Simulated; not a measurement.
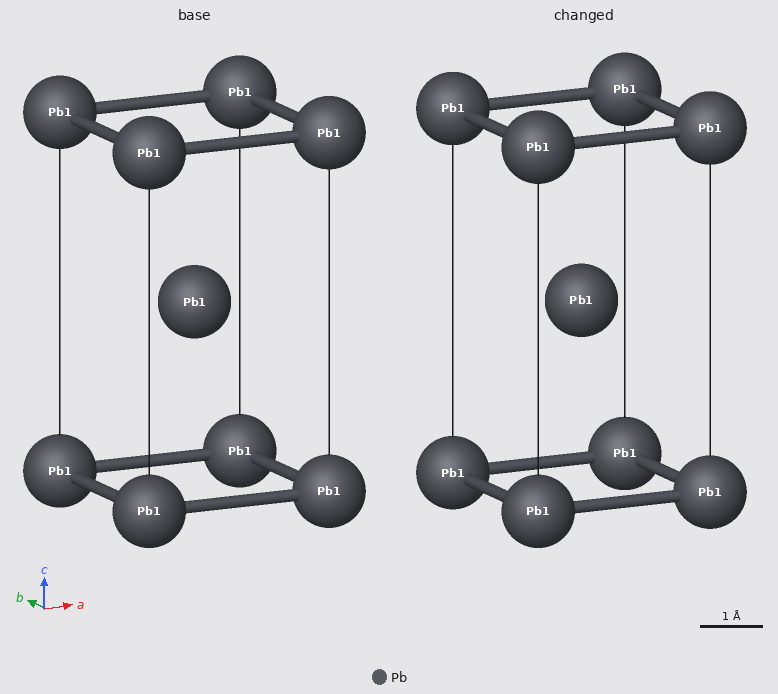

Left: a symmetric starting cell of Pb (made from another compound by putting Pb in place of Sn). Right: the same structure after one change, at the same scale. Style: ball-and-stick. Shown: the conventional cell (2 times the calculation's cell), slightly off an axis. Lengths and directions refer to the drawn axes.

Level of theory: DFT PBEsol, scalar-relativistic, plane waves, PAW. Settings: plane-wave cutoff 420 eV; k-point mesh 18 × 18 × 18; occupations gaussian; smearing width 0.1 eV; no spin polarisation.

> Which change leads from the left to the right?

The cell is strained by +1.6 % along c and −4.4 % across it (volume −7.3 %), the atoms keeping their fractional coordinates. No relaxation follows. The starting cell wasn't computed here and needn't be at equilibrium, so the pressure needn't be due to the change alone.

> And its effect?

Near-neighbour distances before and after: Pb–Pb 3.278 → 3.132 Å. The space group stays I4/mmm (No. 139). The pressure is 2.1 GPa (not all of it need come from the change, since the unchanged cell can be under pressure at this level too). The principal stresses (compression positive) are −3.5 GPa along c and 4.9 GPa across it. All forces vanish by symmetry.

Cost: the PBEsol single point behind this took 16 s of wall time on one thread (processor not recorded). Launch command: `dft run input.yaml --threads 1 --pin off --max-ram 1331MiB --backend cpu --events-out ev --progress --plain --runs-dir out`. The program was a development build.
